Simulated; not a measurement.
**S: 5 runs along one coordinate**

System: S (P4₂/mnm, 4 atoms in the cell).
Method: Kohn-Sham DFT of a periodic cell, PBE, built-in PAW, no spin polarisation.

The 5 runs differ only in the geometry, by an even scaling of the cell at fixed fractional positions. The structure derives from a Materials Project entry.

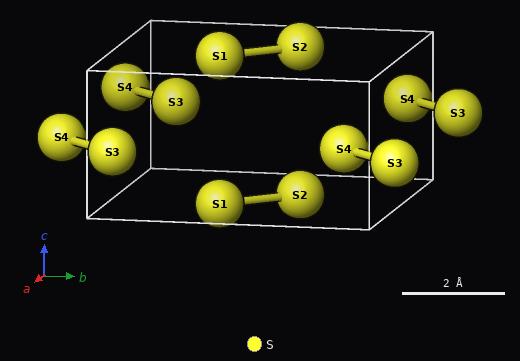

Figure 1. The structure of run 3 (ball-and-stick view of the cell of the calculation, seen slightly off an axis; atoms are numbered from 1 in the order of the input).

**Input of run 3**
```yaml
crystal:
  lattice:
    - [5.67805379, 0.0, 0.0]
    - [0.0, 5.67805379, 0.0]
    - [0.0, 0.0, 2.94961558]
  atoms:
    - { symbol: S, position: [0.61660862, 0.38339138, 0.0] }
    - { symbol: S, position: [0.38339138, 0.61660862, 0.0] }
    - { symbol: S, position: [0.11660862, 0.11660862, 0.5] }
    - { symbol: S, position: [0.88339138, 0.88339138, 0.5] }
hamiltonian:
  xc: pbe
  pseudopotentials: { kind: paw }
kpoints:
  mp_grid: { grid: [5, 5, 9] }
scf:
  occupations: { method: fermi_dirac, width: 0.05 }
output:
  forces: true
  stress: true
  eigenvalues: true
```

Command:
```bash
dft run input.yaml --threads 2 --pin off --max-ram 5120MiB --backend cpu --events-out ev --progress --plain --runs-dir out
```

Run 2 differs from it as follows:
```diff
-    - [5.67805379, 0.0, 0.0]
-    - [0.0, 5.67805379, 0.0]
-    - [0.0, 0.0, 2.94961558]
+    - [5.6013139262, 0.0, 0.0]
+    - [0.0, 5.6013139262, 0.0]
+    - [0.0, 0.0, 2.9097510232]
```

**Results, with one run withheld**

```csv
run,volume per atom (Å³),"free energy per atom, from the lowest run given (meV)",pressure (GPa)
1,22.348,50.58,6.96
2,22.823,?,?
3,23.774,8.81,2.65
4,24.250,2.70,1.49
5,25.201,0.00,−0.51
```

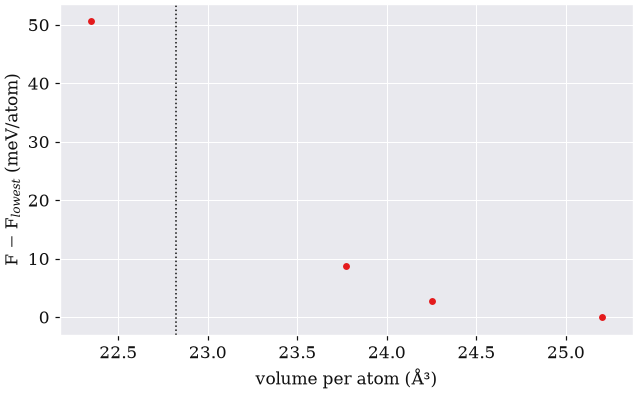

Figure 2. Free energy per atom of the runs given; the dotted line marks run 2.

Fit the runs given and predict run 2.

A quadratic polynomial in V^(−2/3) (the Birch–Murnaghan form), fitted to the 4 runs given, misses them by at most 0.02 meV per atom. With x = V^(−2/3) − 0.12067 Å⁻², it reads F = 7.5156 + 4540.4 x + 6.4789e+05 x² (meV per atom). At run 2 it gives 32.39 meV per atom, and the run itself gives 32.33. The slope of the fit gives a pressure −dF/dV of 5.37 GPa there, and the run prints 5.37 GPa. The fit has its minimum at 24.934 Å³ per atom, where V d²F/dV² gives 50.8 GPa. Cell shape and fractional positions are held, so this is the stiffness under even scaling; the relaxed bulk modulus wasn't computed and can be far lower in a crystal of layers, chains or molecules like this one.

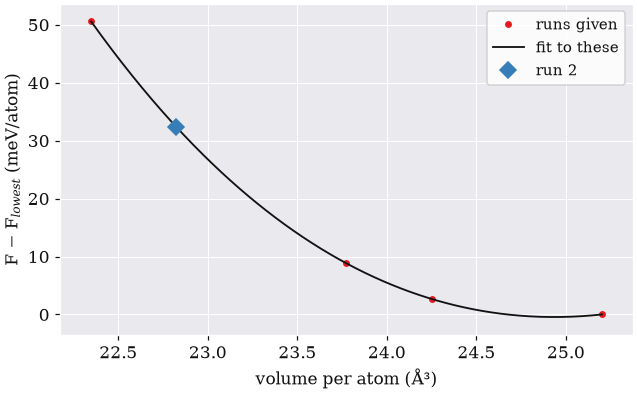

Figure 3. The fit and the withheld run.

**Output, shortened to warnings, some set-up lines, iterations and results (run 2)**
```
Basis set: ecut = 420 eV, 1781 PW (Γ), exchange–correlation on 80×80×40 points (8 copies of the dense FFT grid, shifted against one another)
Symmetry: 16 space group operations
k-points: 30 of 225
Initial density: superposition of atomic densities (neutral atoms: chi_scale 0, normalization atom), corrected by the library's trained network
[...]
SCF iter   1: F=—  HF=-3606.735790 eV  |F-HF|=—  |Δ(HF+E_count)|=         —  Δρ=1.00e-2  dr2=8.49e-2  ethr=1.77e-3  ⟨swp⟩=5.7  Hψ=2800  notcnv=0
SCF iter   2: F=—  HF=-3606.699928 eV  |F-HF|=—  |Δ(HF+E_count)|=   3.59e-2  Δρ=3.18e-3  dr2=5.59e-3  ethr=3.54e-4  ⟨swp⟩=2.6  Hψ=1045  notcnv=0
SCF iter   3: F=—  HF=-3606.699532 eV  |F-HF|=—  |Δ(HF+E_count)|=   3.96e-4  Δρ=7.65e-4  dr2=2.89e-4  ethr=2.33e-5  ⟨swp⟩=2.2  Hψ=830  notcnv=0
SCF iter   4: F=—  HF=-3606.699717 eV  |F-HF|=—  |Δ(HF+E_count)|=   1.84e-4  Δρ=1.82e-4  dr2=1.79e-5  ethr=1.21e-6  ⟨swp⟩=2.1  Hψ=744  notcnv=0
SCF iter   5: F=—  HF=-3606.699761 eV  |F-HF|=—  |Δ(HF+E_count)|=   4.44e-5  Δρ=1.51e-5  dr2=1.94e-7  ethr=7.45e-8  ⟨swp⟩=2.0  Hψ=738  notcnv=0
SCF iter   6: F=-3606.699761 eV  HF=-3606.699761 eV  |F-HF|=2.39e-9  |Δ(HF+E_count)|=   1.17e-8  Δρ=1.63e-6  dr2=1.51e-9  ethr=4.17e-10  ⟨swp⟩=6.7  Hψ=2501  notcnv=0
SCF 1 converged in 6 iterations: F = -3606.699761 eV  dr2 = 1.51e-9
SCF converged after 6 iterations
Free energy (F): -3606.699761 eV
Harris-Foulkes:  -3606.699761 eV  (|F-HF|=2.39e-9)
Internal energy: -3606.682613 eV  (E = F + TS)
E sigma→0 (E₀):  -3606.691187 eV
Entropy (-TS):   -0.017148 eV (-4.287 meV/atom)
Fermi energy:    4.632783 eV
--- Per-component energies (eV) ---
  E_band       = -51.217347
  E_kinetic    = 424.612850
  E_local      = -589.208832  (includes V_loc(G=0)·N_el)
  E_nonlocal   = 116.520415
  E_hartree    = 181.136094
  E_xc         = -385.171609
  E_vxc        = -345.283126  (∫ρ·V_xc dr)
  E_paw        = -2401.302963  (= ΣΔE_a)
  E_vpaw       = -20.131389  (= ΣTr[D̂ρ^β])
  E_aug_tail   = 0.000006  (compensation charges beyond the density's cutoff)
  E_ewald      = -953.268575
  E_smearing   = -0.017148  (= −TS)
  E_closure    = 0.000000  (closes the sum)
  Σ components = -3606.699761   (vs F -3606.699761, Δ=0.00e0)
--- Forces (eV/Å), atoms counted from 1 ---
  atom   1  S      1.20528429    -1.20528429     0.00000000
  atom   2  S     -1.20528429     1.20528429    -0.00000000
  atom   3  S      1.20528429     1.20528429     0.00000000
  atom   4  S     -1.20528429    -1.20528429    -0.00000000
  max |Σ_I F_I| component: 2.22e-16 eV/Å
--- Stress (GPa, compression-positive) ---
        6.913358      -0.000000      -0.000000
       -0.000000       6.913358      -0.000000
       -0.000000      -0.000000       2.283553
  P = ⅓ Tr σ = 5.3701 GPa (53.701 kbar)
```

Time and hardware: 5 timed runs behind this (PBE single point; inputs of 4 atoms) took 3.4 to 5.3 s of wall time each (median 3.8 s), on 2 threads of Intel Xeon at 2.5 GHz (Skylake/Cascade Lake). The hosts were shared, and the program was a development build.
